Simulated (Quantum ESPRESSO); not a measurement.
**Energy of AlAs along an even scaling of the cell**

System: AlAs (F-43m, 2 atoms in the cell).
Method: Kohn-Sham DFT of a periodic cell, LDA, PseudoDojo 0.4.1 SR LDA stringent, no spin polarisation (Quantum ESPRESSO 7.5).

The 7 runs differ only in the geometry, by an even scaling of the cell at fixed fractional positions. The structure derives from an entry of the Crystallography Open Database.

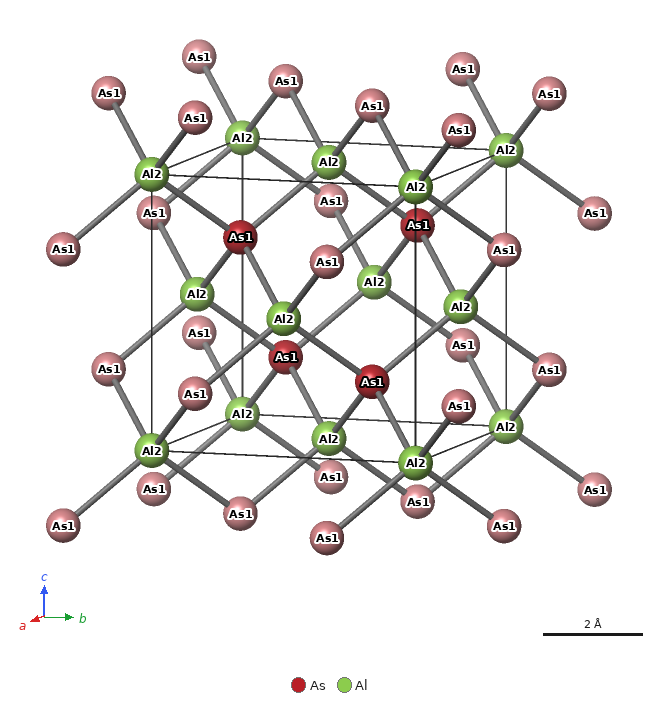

Figure 1. The structure of run 4 (ball-and-stick view of the cell 4 times as large as that of the calculation, set on its symmetry axes, seen slightly off an axis; neighbours outside the cell are drawn fainter; atoms are numbered from 1 in the order of the input). An atom can appear more than once, as a periodic image.

## Input of run 4
```
&CONTROL
  calculation = 'scf'
  prefix = 'pwscf'
  outdir = './tmp'
  pseudo_dir = './pseudo'
  tprnfor = .true.
  tstress = .true.
  disk_io = 'nowf'
/
&SYSTEM
  ibrav = 0
  nat = 2
  ntyp = 2
  ecutwfc = 100
  nbnd = 20
  occupations = 'smearing'
  smearing = 'gaussian'
  degauss = 0.00999582
/
&ELECTRONS
  conv_thr = 4d-10
  electron_maxstep = 120
  mixing_beta = 0.5
/
ATOMIC_SPECIES
As    74.9216 As.upf
Al    26.9815 Al.upf
CELL_PARAMETERS angstrom
   0.0000000000    2.8304000000    2.8304000000
   2.8304000000    0.0000000000    2.8304000000
   2.8304000000    2.8304000000    0.0000000000
ATOMIC_POSITIONS crystal
As     0.7500000000    0.7500000000    0.7500000000
Al     0.0000000000    0.0000000000    0.0000000000
K_POINTS automatic
8 8 8 0 0 0
```

Command:
```bash
OMP_NUM_THREADS=1 pw.x -in pw.in > pw.out
```

Run 2 differs from it as follows:
```diff
-   0.0000000000    2.8304000000    2.8304000000
-   2.8304000000    0.0000000000    2.8304000000
-   2.8304000000    2.8304000000    0.0000000000
+   0.0000000000    2.7921466621    2.7921466621
+   2.7921466621    0.0000000000    2.7921466621
+   2.7921466621    2.7921466621    0.0000000000
```

## Results, with one run withheld

```tsv
run	volume per atom (Å³)	free energy per atom, from the lowest run given (meV)	pressure (GPa)	gap on the mesh (eV)
1	21.314	10.04	3.31	1.25
2	21.768	?	?	?
3	22.221	0.00	−0.13	1.32
4	22.675	1.80	−1.58	1.35
5	23.128	7.52	−2.89	1.38
6	23.582	16.80	−4.08	1.41
7	24.035	29.22	−5.13	1.39
```

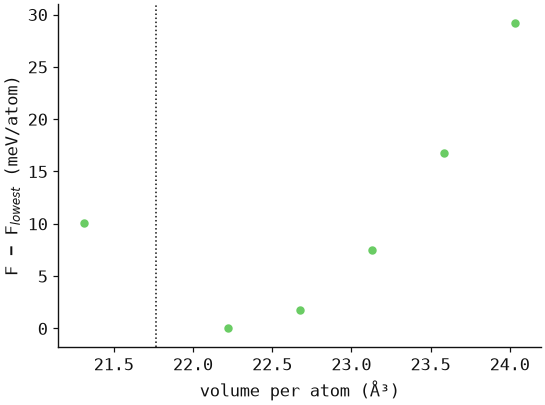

Figure 2. Free energy per atom of the runs given; the dotted line marks run 2.

Estimate the energy of run 2 from the others.

A cubic polynomial in V^(−2/3) (the Birch–Murnaghan form), fitted to the 6 runs given, misses them by under 0.01 meV per atom. With x = V^(−2/3) − 0.12438 Å⁻², it reads F = 2.9703 − 2956.3 x + 7.3105e+05 x² + 7.9984e+05 x³ (meV per atom). At run 2 it gives 2.58 meV per atom, and the run itself gives 2.59. The slope of the fit gives a pressure −dF/dV of 1.74 GPa there, and the run prints 1.49 GPa. The two needn't agree exactly: the fit is approximate, and the printed stress is taken on a finite basis. The fit has its minimum at 22.254 Å³ per atom, where V d²F/dV² gives 75.2 GPa: the bulk modulus at this level, since symmetry fixes the shape and the positions. The gap on the mesh lies between 1.25 eV (run 1) and 1.41 eV (run 6); run 2 has 1.28 eV. These are gaps of this functional on this mesh, which can miss the band edges; they aren't the measured gap.

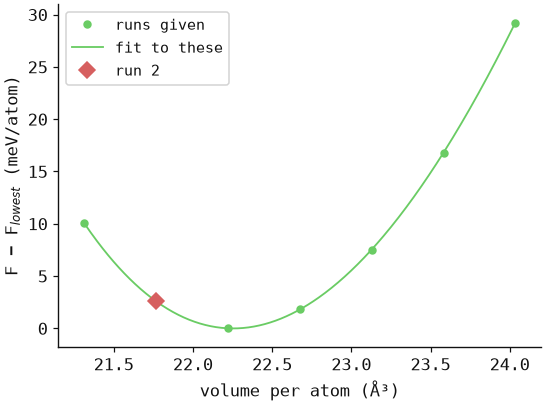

Figure 3. The fit and the withheld run.

## Some lines of the output (run 2)
```
[...]
     unit-cell volume          =     293.7929 (a.u.)^3
     total energy              =    -621.43326722 Ry
     total energy              =    -621.43873900 Ry
     total energy              =    -621.43883202 Ry
     total energy              =    -621.43885894 Ry
     total energy              =    -621.43886320 Ry
     total energy              =    -621.43886308 Ry
     total energy              =    -621.43886325 Ry
     the Fermi energy is     7.8380 ev
!    total energy              =    -621.43886325 Ry
     The total energy is F=E-TS. E is the sum of the following terms:
     Computing stress (Cartesian axis) and pressure
          total   stress  (Ry/bohr**3)                   (kbar)     P=       14.94
```

Timing: 7 timed runs behind this (LDA single point; inputs of 2 atoms) needed 29 to 32 s of wall time each (median 29 s), on one thread of Intel Xeon Platinum 8581C (Emerald Rapids). The hosts were shared with other jobs.
